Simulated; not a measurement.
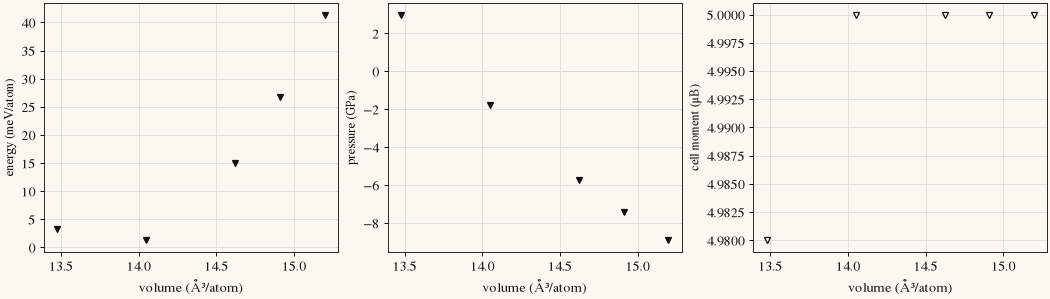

The picture above shows the energy, pressure and cell moment against volume for MnO, space group Cm (No. 8).

Structure:
```
Mn O
1.0
     2.97129   -1.71698    0.00000
     2.97129    1.71698    0.00000
    -1.98463    0.00000    2.81031
Mn O
1 1
Cartesian
  1.9788 0.0000 1.4070
  3.9609 0.0000 0.7007
```

Calculation: all-electron LAPW DFT, collinear spins; energies at scaled volumes of the given cell, shape and fractions fixed, counted from the fit's minimum, third-order Birch-Murnaghan fit. Level: PBE, collinear spin.

- k mesh: 9×9×9
- occupations: Fermi–Dirac
- smearing width: 0.05 eV
- potentials: all electron LAPW, scalar relativistic
- program settings: basis error eV/atom 0.0005

The points at volume 13.76 Å³/atom and 14.34 Å³/atom are left out of the plot. What values does the calculation give there?

| volume (Å³/atom) | energy (meV/atom) | pressure (GPa) | cell moment (μB) |
| --- | --- | --- | --- |
| 13.76 | 0.12 | 0.53 | 5.00 |
| 14.34 | 6.35 | −3.87 | 5.00 |

Caveats: the atomic fractions, and in a volume scan the shape, are frozen while scaling, which makes layered, chain and framework solids too stiff.

The PBE equation of state behind this (2 atoms in its input) took 5 min on 2 threads of Intel Xeon 6975P-C (Granite Rapids). The host was shared, so the time is rough. The program was a development build.
